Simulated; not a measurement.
A series of calculations on RbCl

### Relaxation

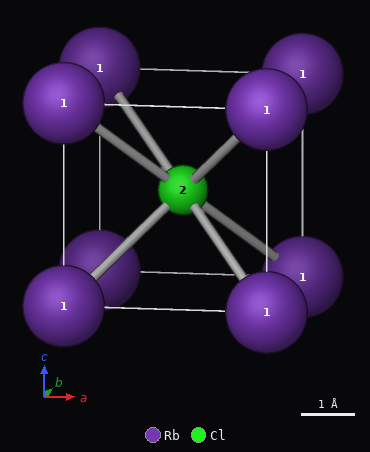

A crystal of RbCl (set up in Pm-3m), before the relaxation. Style: ball-and-stick. Shown: the cell of the calculation, slightly off an axis.

Level of theory: DFT PBE, scalar-relativistic, plane waves, PAW.

Input
```yaml
crystal:
  lattice:
    - [3.93597051, 0.0, 0.0]
    - [0.0, 3.93597051, 0.0]
    - [0.0, 0.0, 3.93597051]
  atoms:
    - { symbol: Rb, position: [0.0, 0.0, 0.0] }
    - { symbol: Cl, position: [0.5, 0.5, 0.5] }
basis:
  ecutwfc: 420
kpoints:
  mp_grid: { grid: [6, 6, 6] }
hamiltonian:
  xc: pbe
scf:
  occupations: { method: gaussian, width: 0.02 }
output:
  forces: true
  stress: true
  eigenvalues: true
relax:
  adjacent_minimum: "off"
  f_tol: 0.005
  max_steps: 80
  cell: { stress_tol: 0.05 }
```

Run as
```bash
dft run input.yaml --threads 1 --pin off --max-ram 1331MiB --backend cpu --events-out ev --progress --plain --runs-dir out
```

> What does the optimiser find from here?

No atom moves by more than 0.005 Å relative to the cell. The volume changes by +4.8 %, with a = b = c 3.936 → 3.998 Å (+1.6 %). Near-neighbour distances that change, for instance: Rb1–Cl2 3.409 → 3.463 Å. The space group stays Pm-3m (No. 221). After 2 accepted moves (3 points after the start) the energy has fallen by 4.3 meV per atom. All forces vanish by symmetry, so only the cell relaxes. The pressure goes from 0.93 to 0.04 GPa. The SCF was repeated once at an unchanged geometry on a basis and grid sized afresh for the cell, which shifted the energy by less than 0.05 meV per atom at most. The run took roughly 1.8 core-seconds on a shared host.

The end point in the same view:

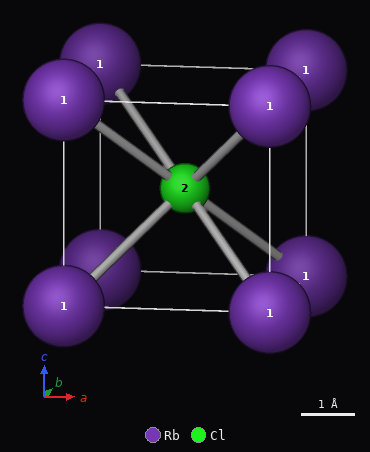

### Relaxation

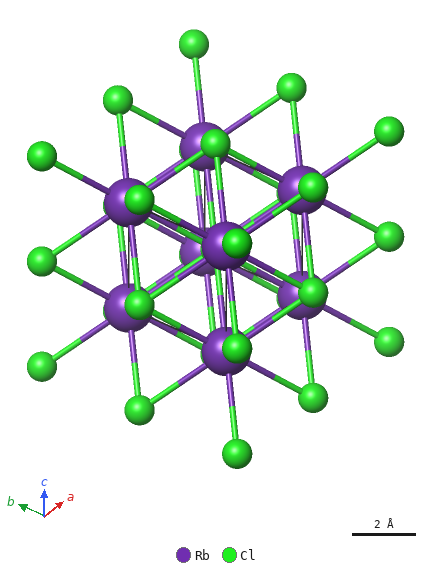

A crystal of RbCl (set up in P4/mmm), before the relaxation. A ball-and-stick model of the cell of the calculation, seen from a free direction.

Case: uniaxial strain along c of +3.0 %; a, b and atoms relaxed.

Method: DFT PBE, scalar-relativistic, plane waves, PAW.

Input
```yaml
crystal:
  lattice:
    - [3.9684907637, 0.0, 0.0]
    - [0.0, 3.9684907637, 0.0]
    - [0.0, 0.0, 4.1184337396]
  atoms:
    - { symbol: Rb, position: [0.0, 0.0, 0.0] }
    - { symbol: Cl, position: [0.5, 0.5, 0.5] }
basis:
  ecutwfc: 420
kpoints:
  mp_grid: { grid: [6, 6, 6] }
hamiltonian:
  xc: pbe
scf:
  occupations: { method: gaussian, width: 0.02 }
output:
  forces: true
  stress: true
  eigenvalues: true
relax:
  adjacent_minimum: "off"
  f_tol: 0.008
  max_steps: 40
  cell: { stress_tol: 0.05, fix: [c, angles] }
```

Q: What does the optimiser find from here?

A: The energy falls by 0.5 meV per cell of the calculation in 2 accepted moves (3 points after the start). All forces vanish by symmetry, so only the cell relaxes. The pressure goes from −0.19 to −0.35 GPa. At 1 point the geometry stayed and the basis and grid were re-selected for the new cell (energy shift of less than 0.05 meV per cell of the calculation at most each time). The atoms keep their places relative to the cell (all moves are under 0.005 Å). The volume changes by +1.1 %, with a = b 3.968 → 3.989 Å (+0.5 %), c unchanged at 4.118 Å. Some distances before and after: Rb1–Cl2 3.481 → 3.493 Å. The run took about 7 core-seconds on a shared host.

Step by step:

```
step  E − E(0), meV/atom  pressure, GPa  volume, Å³/atom                      note
   0                0.00          -0.19           32.430                          
   1               -0.16          -0.26           32.570                          
   2               -0.24          -0.35           32.774                          
   3               -0.24          -0.35           32.774  same geometry, new basis
```

### A change

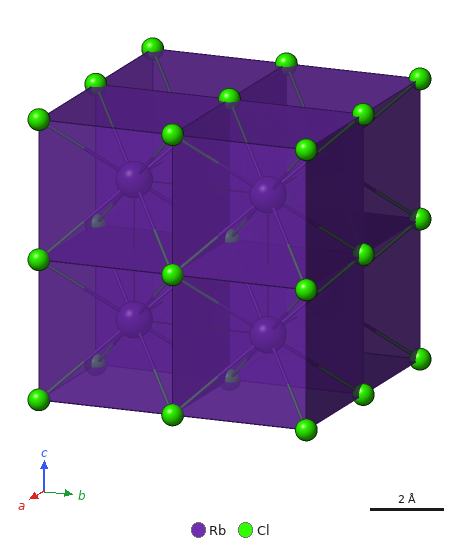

This is solid RbCl (set up in Pm-3m). Style: polyhedral. Shown: the cell of the calculation, slightly off an axis.

These are results of an electronic-structure code, DFT PBE, scalar-relativistic, plane waves, PAW, not measurements. (plane-wave cutoff 420 eV; k-point mesh 6 × 6 × 6; occupations gaussian; smearing width 0.02 eV; no spin polarisation)

Now this is done to it. Strain along c alone, +4.5 %, is applied. Symmetry leaves the atoms no freedom, so this is a single point.

> What does the calculation give for the changed structure?

Some distances before and after: Cl–Rb 3.463 → 3.515 Å. The space group (tolerance 0.01 Å) goes from Pm-3m (No. 221) to P4/mmm (No. 123). Energy change: +7.2 meV per atom. Pressure: 0.0 GPa before, −0.6 GPa after. The principal stresses (compression positive) are −1.6 GPa along c and −0.1 GPa across it. All forces vanish by symmetry.

Drawn alike, the variant:

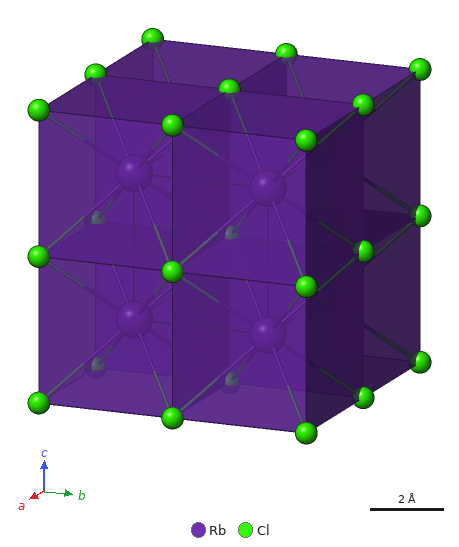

### A change

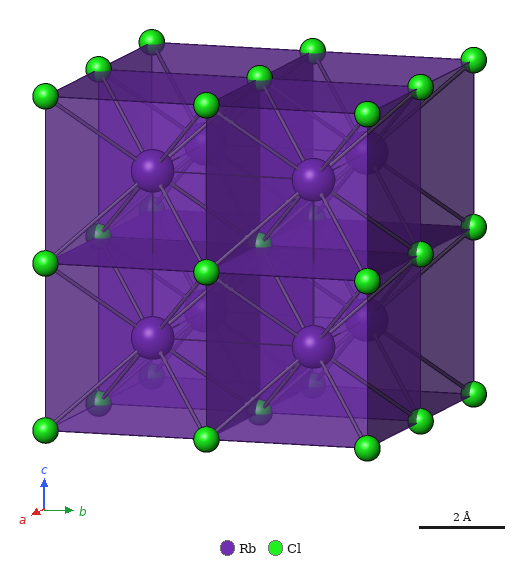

The starting point is solid RbCl (set up in Pm-3m). A polyhedral model of the cell of the calculation, seen slightly off an axis.

Level of theory: DFT PBE, scalar-relativistic, plane waves, PAW. Settings: plane-wave cutoff 420 eV; k-point mesh 6 × 6 × 6; occupations gaussian; smearing width 0.02 eV; no spin polarisation.

The variant: Uniaxial strain along c, −4.5 %, is applied. The a and b axes and the atoms are relaxed.

### What is the effect?

The energy rises by 8.5 meV per atom. Pressure: 0.0 GPa before, 0.6 GPa after. The principal stresses (compression positive) are 1.9 GPa along c and none across it. The volume changes by −3.2 %, with a = b 3.998 → 4.025 Å (+0.7 %), c 3.998 → 3.819 Å (−4.5 %). No atom moves by more than 0.005 Å relative to the cell. Among the bonded contacts that change: Cl–Rb 3.463 → 3.427 Å. The space group (tolerance 0.01 Å) goes from Pm-3m (No. 221) to P4/mmm (No. 123).

The changed structure in the same view:

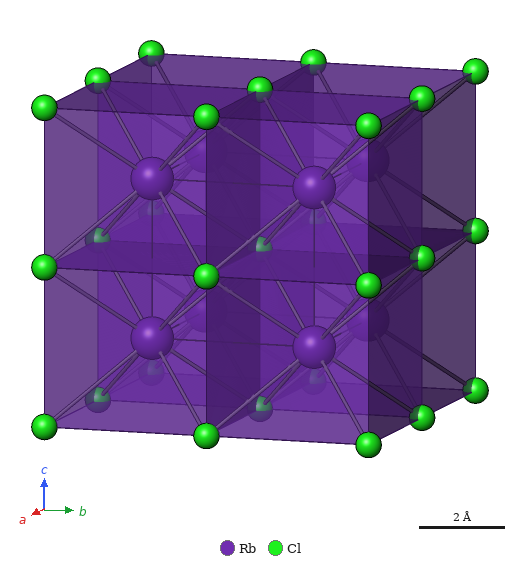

### Series

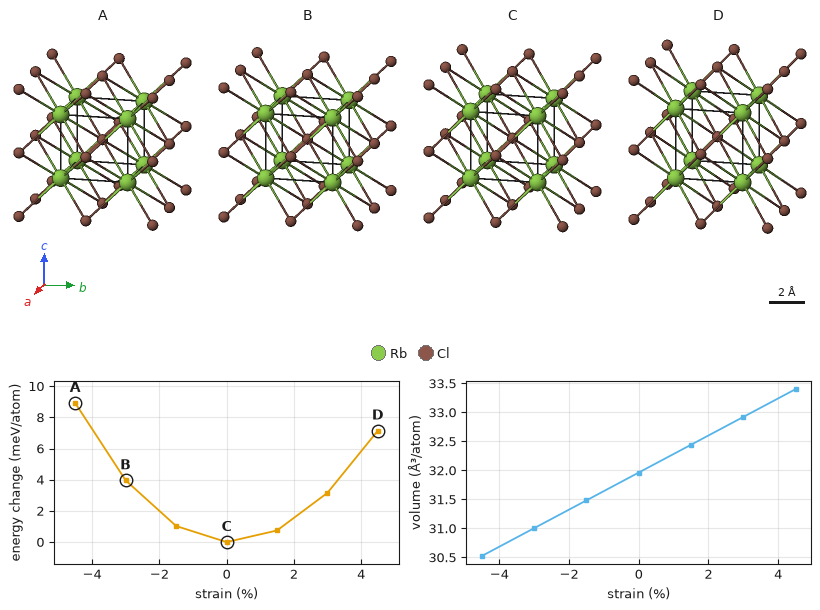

Members of a series of calculations on crystalline RbCl (set up in Pm-3m), marked on the first curve. A ball-and-stick model of the cell of the calculation, seen slightly off an axis.

All numbers below come from DFT PBE, scalar-relativistic, plane waves, PAW. Settings: plane-wave cutoff 420 eV; k-point mesh 6 × 6 × 6; occupations gaussian; smearing width 0.02 eV; no spin polarisation.

Describe the series.

Answer. Strain along c alone, the other axes held, atoms relaxed. A (strain −4.5 %): energy change 8.9 meV/atom, volume 30.53 Å³ per atom. B (strain −3.0 %): energy change 4.0 meV/atom, volume 31.00 Å³ per atom. C (strain 0.0 %): energy change 0.0 meV/atom, volume 31.96 Å³ per atom. D (strain 4.5 %): energy change 7.2 meV/atom, volume 33.40 Å³ per atom. The rest compares A with D. The drawn cell changes as follows: a = b unchanged at 3.998 Å, c 3.819 → 4.178 Å (+9.4 %); the volume changes by +9.4 %. Among the bonded contacts that change: Cl–Rb 3.412 → 3.515 Å.

### Series

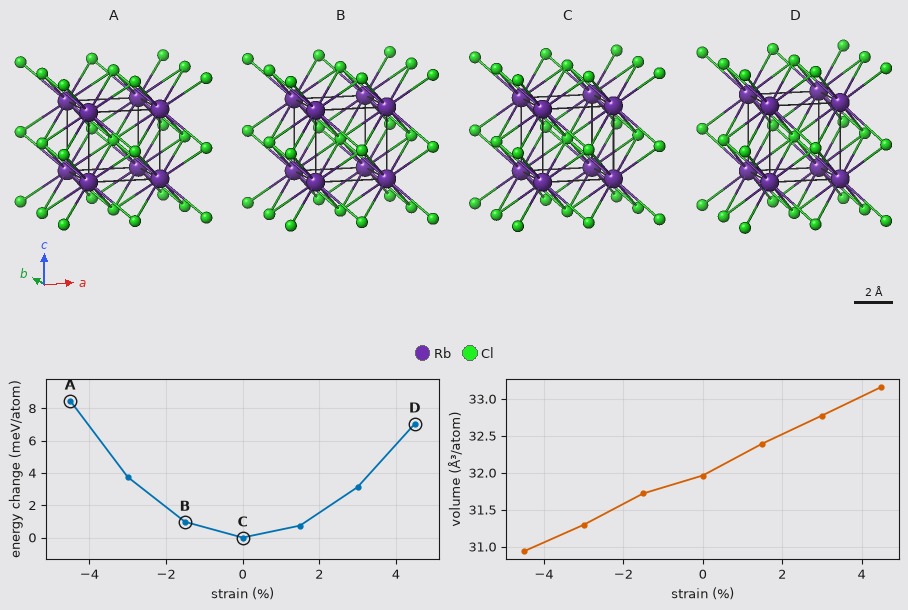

Members of a series of calculations on crystalline RbCl (set up in Pm-3m), marked on the first curve. Style: ball-and-stick. Shown: the cell of the calculation, slightly off an axis.

Method: DFT PBE, scalar-relativistic, plane waves, PAW. (plane-wave cutoff 420 eV; k-point mesh 6 × 6 × 6; occupations gaussian; smearing width 0.02 eV; no spin polarisation)

Question: Which kind of strain is it, and how does the structure respond?

Answer: Uniaxial strain along c; a, b and atoms relaxed. A (strain −4.5 %): energy change 8.5 meV/atom, volume 30.94 Å³ per atom. B (strain −1.5 %): energy change 1.0 meV/atom, volume 31.72 Å³ per atom. C (strain 0.0 %): energy change 0.0 meV/atom, volume 31.96 Å³ per atom. D (strain 4.5 %): energy change 7.1 meV/atom, volume 33.16 Å³ per atom. The rest compares A with D. The drawn cell changes as follows: a = b 4.025 → 3.984 Å (−1.0 %), c 3.819 → 4.178 Å (+9.4 %); the volume changes by +7.2 %. Among the bonded contacts that change: Cl–Rb 3.427 → 3.507 Å.
